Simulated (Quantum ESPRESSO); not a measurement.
## Fields calculation of Tl (part 2 of 2)

Continued. System: Tl (P-1, 2 atoms in the cell). Method: Kohn-Sham DFT of a periodic cell, LDA, GBRV 1.5 PBEsol, no spin polarisation (Quantum ESPRESSO 7.5); cutoff 612.26 eV, 7×7×7 k-mesh, fermi-dirac of 0.1 eV. The structure derives from an entry of the Crystallography Open Database. Some settings of this run were made unusual or wrong on purpose.

Geometry of the input (Å; fractional positions):
```
0.0000  -3.8820  0.0000
-3.8820  0.0000  0.0000
0.0000  0.0000  -3.8820
Tl 0.5133  0.5674  0.3615
Tl 0.9867  0.9326  0.1385
```

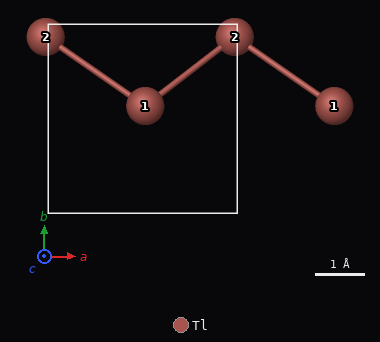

Figure 1. The structure (ball-and-stick view of the cell of the calculation, along the c axis; bonded neighbours outside the cell are drawn too; atoms are numbered from 1 in the order of the input).

### What the program printed, continued
```
     total energy              =    -289.09678200 Ry
     estimated scf accuracy    <          4.6E-18 Ry

     iteration # 24     ecut=    45.00 Ry     beta= 0.50
     Davidson diagonalization with overlap
     ethr =  1.00E-13,  avg # of iterations =  1.0

     negative rho (up, down):  9.959E-02 0.000E+00

     total energy              =    -289.09678200 Ry
     estimated scf accuracy    <          1.4E-19 Ry

     iteration # 25     ecut=    45.00 Ry     beta= 0.50
     Davidson diagonalization with overlap
     ethr =  1.00E-13,  avg # of iterations =  1.0

     negative rho (up, down):  9.959E-02 0.000E+00

     total energy              =    -289.09678200 Ry
     estimated scf accuracy    <          1.3E-18 Ry

     iteration # 26     ecut=    45.00 Ry     beta= 0.50
     Davidson diagonalization with overlap
     ethr =  1.00E-13,  avg # of iterations =  1.0

     negative rho (up, down):  9.959E-02 0.000E+00

     total energy              =    -289.09678200 Ry
     estimated scf accuracy    <          1.5E-19 Ry

     iteration # 27     ecut=    45.00 Ry     beta= 0.50
     Davidson diagonalization with overlap
     ethr =  1.00E-13,  avg # of iterations =  1.0

     negative rho (up, down):  9.959E-02 0.000E+00

     total energy              =    -289.09678200 Ry
     estimated scf accuracy    <          7.2E-19 Ry

     iteration # 28     ecut=    45.00 Ry     beta= 0.50
     Davidson diagonalization with overlap
     ethr =  1.00E-13,  avg # of iterations =  1.0

     negative rho (up, down):  9.959E-02 0.000E+00

     total energy              =    -289.09678200 Ry
     estimated scf accuracy    <          8.2E-19 Ry

     iteration # 29     ecut=    45.00 Ry     beta= 0.50
     Davidson diagonalization with overlap
     ethr =  1.00E-13,  avg # of iterations =  1.0

     negative rho (up, down):  9.959E-02 0.000E+00

     total energy              =    -289.09678200 Ry
     estimated scf accuracy    <          2.9E-19 Ry

     iteration # 30     ecut=    45.00 Ry     beta= 0.50
     Davidson diagonalization with overlap
     ethr =  1.00E-13,  avg # of iterations =  1.0

     negative rho (up, down):  9.959E-02 0.000E+00

     total energy              =    -289.09678200 Ry
     estimated scf accuracy    <          7.1E-20 Ry

     iteration # 31     ecut=    45.00 Ry     beta= 0.50
     Davidson diagonalization with overlap
     ethr =  1.00E-13,  avg # of iterations =  1.0

     negative rho (up, down):  9.959E-02 0.000E+00

     total energy              =    -289.09678200 Ry
     estimated scf accuracy    <          1.3E-19 Ry

     iteration # 32     ecut=    45.00 Ry     beta= 0.50
     Davidson diagonalization with overlap
     ethr =  1.00E-13,  avg # of iterations =  1.0

     negative rho (up, down):  9.959E-02 0.000E+00

     total energy              =    -289.09678200 Ry
     estimated scf accuracy    <          7.7E-20 Ry

     iteration # 33     ecut=    45.00 Ry     beta= 0.50
     Davidson diagonalization with overlap
     ethr =  1.00E-13,  avg # of iterations =  1.0

     negative rho (up, down):  9.959E-02 0.000E+00

     total energy              =    -289.09678200 Ry
     estimated scf accuracy    <          1.7E-19 Ry

     iteration # 34     ecut=    45.00 Ry     beta= 0.50
     Davidson diagonalization with overlap
     ethr =  1.00E-13,  avg # of iterations =  1.0

     negative rho (up, down):  9.959E-02 0.000E+00

     total energy              =    -289.09678200 Ry
     estimated scf accuracy    <          2.1E-20 Ry

     iteration # 35     ecut=    45.00 Ry     beta= 0.50
     Davidson diagonalization with overlap
     ethr =  1.00E-13,  avg # of iterations =  1.0

     negative rho (up, down):  9.959E-02 0.000E+00

     total energy              =    -289.09678200 Ry
     estimated scf accuracy    <          1.5E-20 Ry

     iteration # 36     ecut=    45.00 Ry     beta= 0.50
     Davidson diagonalization with overlap
     ethr =  1.00E-13,  avg # of iterations =  1.0

     negative rho (up, down):  9.959E-02 0.000E+00

     total energy              =    -289.09678200 Ry
     estimated scf accuracy    <          7.5E-21 Ry

     iteration # 37     ecut=    45.00 Ry     beta= 0.50
     Davidson diagonalization with overlap
     ethr =  1.00E-13,  avg # of iterations =  1.0

     negative rho (up, down):  9.959E-02 0.000E+00

     total energy              =    -289.09678200 Ry
     estimated scf accuracy    <          1.0E-20 Ry

     iteration # 38     ecut=    45.00 Ry     beta= 0.50
     Davidson diagonalization with overlap
     ethr =  1.00E-13,  avg # of iterations =  1.0

     negative rho (up, down):  9.959E-02 0.000E+00

     total energy              =    -289.09678200 Ry
     estimated scf accuracy    <          6.9E-21 Ry

     iteration # 39     ecut=    45.00 Ry     beta= 0.50
     Davidson diagonalization with overlap
     ethr =  1.00E-13,  avg # of iterations =  1.0

     negative rho (up, down):  9.959E-02 0.000E+00

     total energy              =    -289.09678200 Ry
     estimated scf accuracy    <          7.8E-21 Ry

     iteration # 40     ecut=    45.00 Ry     beta= 0.50
     Davidson diagonalization with overlap
     ethr =  1.00E-13,  avg # of iterations =  1.0

     negative rho (up, down):  9.959E-02 0.000E+00

     total energy              =    -289.09678200 Ry
     estimated scf accuracy    <          3.3E-21 Ry

     iteration # 41     ecut=    45.00 Ry     beta= 0.50
     Davidson diagonalization with overlap
     ethr =  1.00E-13,  avg # of iterations =  1.0

     negative rho (up, down):  9.959E-02 0.000E+00

     total energy              =    -289.09678200 Ry
     estimated scf accuracy    <          3.3E-21 Ry

     iteration # 42     ecut=    45.00 Ry     beta= 0.50
     Davidson diagonalization with overlap
     ethr =  1.00E-13,  avg # of iterations =  1.0

     negative rho (up, down):  9.959E-02 0.000E+00

     total energy              =    -289.09678200 Ry
     estimated scf accuracy    <          2.0E-21 Ry

     iteration # 43     ecut=    45.00 Ry     beta= 0.50
     Davidson diagonalization with overlap
     ethr =  1.00E-13,  avg # of iterations =  1.0

     negative rho (up, down):  9.959E-02 0.000E+00

     total energy              =    -289.09678200 Ry
     estimated scf accuracy    <          2.0E-21 Ry

     iteration # 44     ecut=    45.00 Ry     beta= 0.50
     Davidson diagonalization with overlap
     ethr =  1.00E-13,  avg # of iterations =  1.0

     negative rho (up, down):  9.959E-02 0.000E+00

     total energy              =    -289.09678200 Ry
     estimated scf accuracy    <          1.6E-21 Ry

     iteration # 45     ecut=    45.00 Ry     beta= 0.50
     Davidson diagonalization with overlap
     ethr =  1.00E-13,  avg # of iterations =  1.0

     negative rho (up, down):  9.959E-02 0.000E+00

     total energy              =    -289.09678200 Ry
     estimated scf accuracy    <          1.8E-21 Ry

     iteration # 46     ecut=    45.00 Ry     beta= 0.50
     Davidson diagonalization with overlap
     ethr =  1.00E-13,  avg # of iterations =  1.0

     negative rho (up, down):  9.959E-02 0.000E+00

     total energy              =    -289.09678200 Ry
     estimated scf accuracy    <          1.2E-21 Ry

     iteration # 47     ecut=    45.00 Ry     beta= 0.50
     Davidson diagonalization with overlap
     ethr =  1.00E-13,  avg # of iterations =  1.0

     negative rho (up, down):  9.959E-02 0.000E+00

     total energy              =    -289.09678200 Ry
     estimated scf accuracy    <          3.8E-22 Ry

     iteration # 48     ecut=    45.00 Ry     beta= 0.50
     Davidson diagonalization with overlap
     ethr =  1.00E-13,  avg # of iterations =  1.0

     negative rho (up, down):  9.959E-02 0.000E+00

     total energy              =    -289.09678200 Ry
     estimated scf accuracy    <          4.6E-22 Ry

     iteration # 49     ecut=    45.00 Ry     beta= 0.50
     Davidson diagonalization with overlap
     ethr =  1.00E-13,  avg # of iterations =  1.0

     negative rho (up, down):  9.959E-02 0.000E+00

     End of self-consistent calculation

     Number of k-points >= 100: set verbosity='high' to print the bands.

     the Fermi energy is    10.1836 ev

!    total energy              =    -289.09678200 Ry
     estimated scf accuracy    <          3.0E-23 Ry
     smearing contrib. (-TS)   =      -0.00217836 Ry
     internal energy E=F+TS    =    -289.09460364 Ry

     The total energy is F=E-TS. E is the sum of the following terms:
     one-electron contribution =     -56.43369790 Ry
     hartree contribution      =      49.91357212 Ry
     xc contribution           =    -123.48436809 Ry
     ewald contribution        =    -159.09010977 Ry

     convergence has been achieved in  49 iterations

     negative rho (up, down):  9.959E-02 0.000E+00

     Forces acting on atoms (cartesian axes, Ry/au):

     atom    1 type  1   force =     0.12907708    0.05462970   -0.08342946
     atom    2 type  1   force =    -0.12907708   -0.05462970    0.08342946

     Total force =     0.230676     Total SCF correction =     0.000000

     Computing stress (Cartesian axis) and pressure

     negative rho (up, down):  9.959E-02 0.000E+00
          total   stress  (Ry/bohr**3)                   (kbar)     P=      120.15
   0.00079035   0.00033570  -0.00057349          116.26       49.38      -84.36
   0.00033570   0.00164042  -0.00022927           49.38      241.31      -33.73
  -0.00057349  -0.00022927   0.00001944          -84.36      -33.73        2.86

=------------------------------------------------------------------------------=
   JOB DONE.
=------------------------------------------------------------------------------=
```

### Outcome

```json
{"quantity": "outcome", "value": "converged"}
{"quantity": "space group (tolerance 0.01 Å)", "value": "P-1 (2)"}
{"quantity": "electrons treated", "value": "26"}
{"quantity": "free energy", "value": "−3933.3621 eV"}
{"quantity": "Fermi energy of the self-consistent step", "value": "10.184 eV"}
{"quantity": "gap on the k-point mesh", "value": "none (metallic)"}
{"quantity": "pressure", "value": "12.01 GPa"}
{"quantity": "largest force (length of the vector)", "value": "4.194 eV/Å"}
{"quantity": "wall time", "value": "3 min"}
{"quantity": "peak memory", "value": "0.3 GiB"}
```

### Diagnosis

Some settings of this run were drawn to be unusual or wrong (conv_thr set to 1e-22). It converged; results that depend on the unusual settings are not reference values. Further notes kept with the run: potentials made for another functional. Notes on the run: negative rho. Points of doubt noted for this run: potentials made for another functional.

Hardware: one thread of Intel Xeon 6975P-C (Granite Rapids). The host was shared with other jobs.
